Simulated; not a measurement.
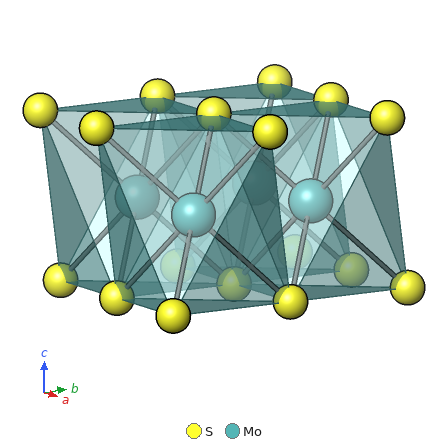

System: MoS₂ (a slab or sheet, periodic in two directions). The picture shows the slab (repeated in the plane, vacuum cut away).

Starting cell:
```xyz
3
Lattice="3.1357 0.0000 0.0000 -1.5678 2.7156 0.0000 0.0000 0.0000 32.4116" Properties=species:S:1:pos:R:3 pbc="T T T"
S     0.0000    0.0000   14.5975
Mo    1.5679    0.9052   16.2058
S     0.0000    1.8104   17.8141
```

One of the inputs:
```
crystal:
  lattice:
    - [3.135682504, 0.0, 0.0]
    - [-1.567841252, 2.7698923208, 0.0]
    - [0.0, 0.0, 32.411572309]
  atoms:
    - { symbol: S, position: [0.0, 0.0, 0.4503774709] }
    - { symbol: Mo, position: [0.6666666667, 0.3333333333, 0.5] }
    - { symbol: S, position: [0.3333333333, 0.6666666667, 0.5496225291] }
  periodic: [true, true, false]
basis:
  ecutwfc: 420
kpoints:
  mp_grid: { grid: [18, 18, 1] }
  band_path:
    path:
      - [0, 0, 0]
      - [0.5, 0, 0]
      - [0.3333333333333, 0.3333333333333, 0]
      - [0, 0, 0]
    npoints: 8
hamiltonian:
  xc: pbe
  dispersion: d3bj
scf:
  occupations: { method: gaussian, width: 0.1 }
output:
  forces: true
  stress: true
  eigenvalues: true
  write_density: true
  write_potential: true
  elf: true
  volumetric_format: npy
relax:
  adjacent_minimum: "off"
  f_tol: 0.01
  max_steps: 40
```

Launched with:
```bash
dft run input.yaml --threads 2 --pin off --max-ram 5120MiB --backend cpu --events-out ev --progress --plain --runs-dir out
```

Method: a free-standing sheet under strain in its plane, atoms relaxed at each strain, energy counts from the given unstrained cell, the sheet is isolated along c, plane waves with PAW datasets, Γ-centred k mesh. Level: PBE with D3(BJ), no spin polarisation.

- wave cutoff: 420 eV
- k mesh: 18×18×1
- occupations: Gaussian
- smearing width: 0.1 eV
- boundary: isolated
- strain kind: along y

Predict the energy change against strain. The strain takes the values −2, 0, 2, 5 %.

The energy rises on both sides of the starting structure, which is therefore the lowest of these points. The energy change is 10.91 meV/cell at strain −2 % and 57.51 meV/cell at 5 %; the lowest computed point is at strain 0 % (0.00 meV/cell).

```json
{"strain (%)": "-2", "energy change (meV/cell)": "10.91"}
{"strain (%)": "0", "energy change (meV/cell)": "0.00"}
{"strain (%)": "2", "energy change (meV/cell)": "9.27"}
{"strain (%)": "5", "energy change (meV/cell)": "57.51"}
```

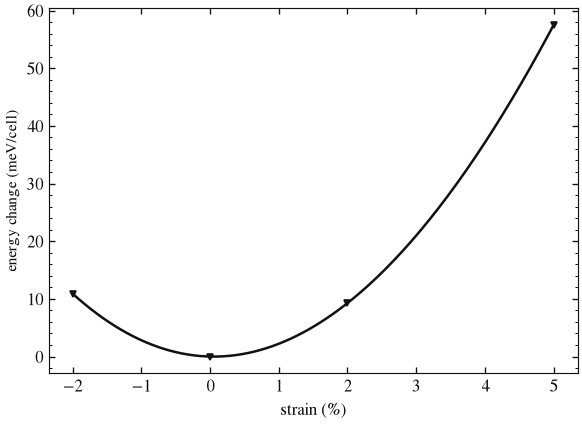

Wall-clock times with 3 atoms in the input: PBE+D3(BJ) cell relaxation, 29 s on 2 threads of Arm Neoverse V1; PBE+D3(BJ) relaxation (3 runs), 55 to 64 s each on 2 threads of Intel Xeon Platinum 8259CL (Skylake/Cascade Lake). The times give a sense of scale, and aren't a controlled comparison. The hosts were shared, and the program was a development build.
